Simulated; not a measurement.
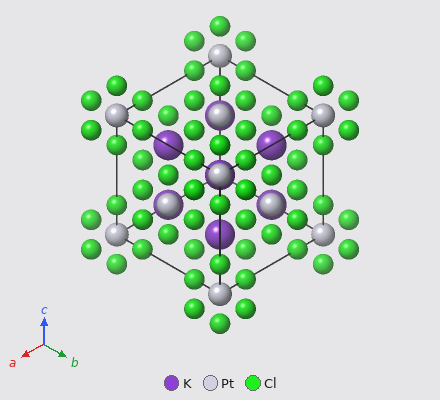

K$_{2}$PtCl$_{6}$ (Fm-3m, No. 225): the geometry relaxed (final pressure about 5 GPa) with the program, DFT, PAW plane waves, r2scan.

```
CELL_PARAMETERS angstrom
9.27930 0.00000 0.00000
0.00000 9.27930 0.00000
0.00000 0.00000 9.27930
ATOMIC_POSITIONS crystal
K 0.25000 0.75000 0.75000
K 0.25000 0.25000 0.75000
Pt 0.00000 0.00000 0.00000
Cl 0.24829 0.00000 0.00000
Cl 0.50000 0.74829 0.00000
Cl 0.75171 0.00000 0.00000
Cl 0.50000 0.25171 0.00000
Cl 0.50000 0.00000 0.74829
Cl 0.00000 0.00000 0.75171
K 0.25000 0.25000 0.25000
K 0.25000 0.75000 0.25000
Pt 0.00000 0.50000 0.50000
Cl 0.24829 0.50000 0.50000
Cl 0.50000 0.24829 0.50000
Cl 0.75171 0.50000 0.50000
Cl 0.50000 0.75171 0.50000
Cl 0.50000 0.50000 0.24829
Cl 0.00000 0.50000 0.25171
K 0.75000 0.75000 0.25000
K 0.75000 0.25000 0.25000
Pt 0.50000 0.00000 0.50000
Cl 0.74829 0.00000 0.50000
Cl 0.00000 0.74829 0.50000
Cl 0.25171 0.00000 0.50000
Cl 0.00000 0.25171 0.50000
Cl 0.00000 0.00000 0.24829
Cl 0.50000 0.00000 0.25171
K 0.75000 0.25000 0.75000
K 0.75000 0.75000 0.75000
Pt 0.50000 0.50000 0.00000
Cl 0.74829 0.50000 0.00000
Cl 0.00000 0.24829 0.00000
Cl 0.25171 0.50000 0.00000
Cl 0.00000 0.75171 0.00000
Cl 0.00000 0.50000 0.74829
Cl 0.50000 0.50000 0.75171
```

What will a dark-field STEM-like image along [111] show? Simulated incoherent Z contrast: every atom adds Z^1.7 spread by a probe of 1.07 Å full width; channelling and multiple scattering are left out. The probe carries 25 % of its weight in a tail 2.5 times as wide. Shot noise was added.

The columns repeat on a hexagonal net with a repeat of 3.79 Å (plane group p6mm). The brightest columns hold 1 Pt + 2 K per repeat; in falling brightness follow 2 Cl (about 10 %). Brightness is counted from the darkest point of the image. The shortest distance between visible columns is 1.89 Å in projection. Along the beam the structure repeats every 16.07 Å (by the cell; the image doesn't show it).

| column | atoms along the beam per repeat | peak brightness |
| --- | --- | --- |
| Pt + 2 K | 1 Pt, 2 K | 100 % |
| Cl | 2 Cl | 10 % |

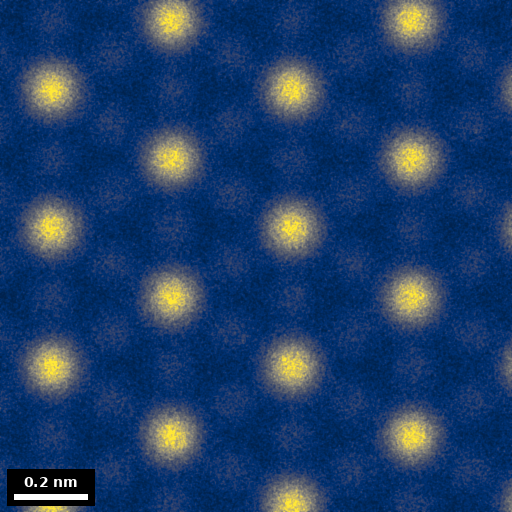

The simulated image.

Timing: the run behind this (9 atoms in its input) took 81 s on 2 threads of Arm Neoverse V2. The command was `dft run input.yaml --threads 2 --pin off --max-ram 3584MiB --backend cpu --events-out ev --progress --plain --runs-dir out`. The host was shared with other jobs. The program was a development build.
